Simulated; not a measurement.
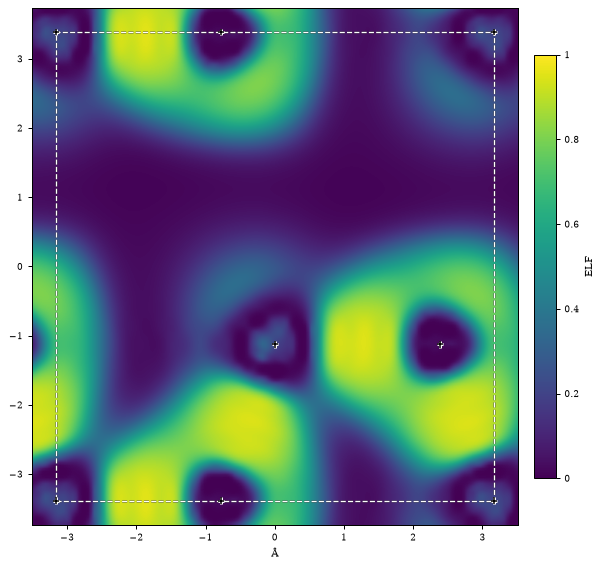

The ELF on a plane through atoms (crosses mark nuclei in the plane).

Theory: DFT, PBE, plane waves, PAW.

Candidates:
A. AlP, a = 3.91 Å, b = 3.91 Å, c = 6.32 Å, α = 90.00°, β = 90.00°, γ = 120.00°. Space group P6₃mc; started from the wurtzite prototype, which need not be the ambient phase; changed on purpose from its base cell (epitaxial xy strain +1.0%).
B. CdTe, a = 4.64 Å, b = 4.64 Å, c = 6.23 Å, α = 90.00°, β = 90.00°, γ = 90.00°. Space group I-4m2; started from the zincblende prototype, which need not be the ambient phase; changed on purpose from its base cell (uniaxial x strain -5.0%); computed pressure about 3 GPa in this cell.
C. BN, a = 2.60 Å, b = 4.33 Å, c = 6.52 Å, α = 90.00°, β = 90.00°, γ = 90.00°. Space group Cmcm; started from the measured structure prototype, which need not be the ambient phase; changed on purpose from its base cell (uniaxial x strain +4.0%); computed pressure about −9 GPa in this cell.

Which system is this?

Candidate A: AlP on the (110) plane of the conventional cell, which holds Al and P. Al–P (2.38 Å): the ELF peaks at about 0.95 between the atoms, as expected for a shared electron pair.

Run times: 3 timed runs behind this (PBE single point; inputs of 2 to 4 atoms) took 2.4 to 3.1 s of wall time each, on 4 threads of Intel Xeon at 2.7 GHz. Launch command: `dft run input.yaml --threads 4 --pin off --max-ram 4608MiB --backend cpu --events-out ev --progress --plain --runs-dir out`. The hosts were shared with other jobs. The program was a development build.
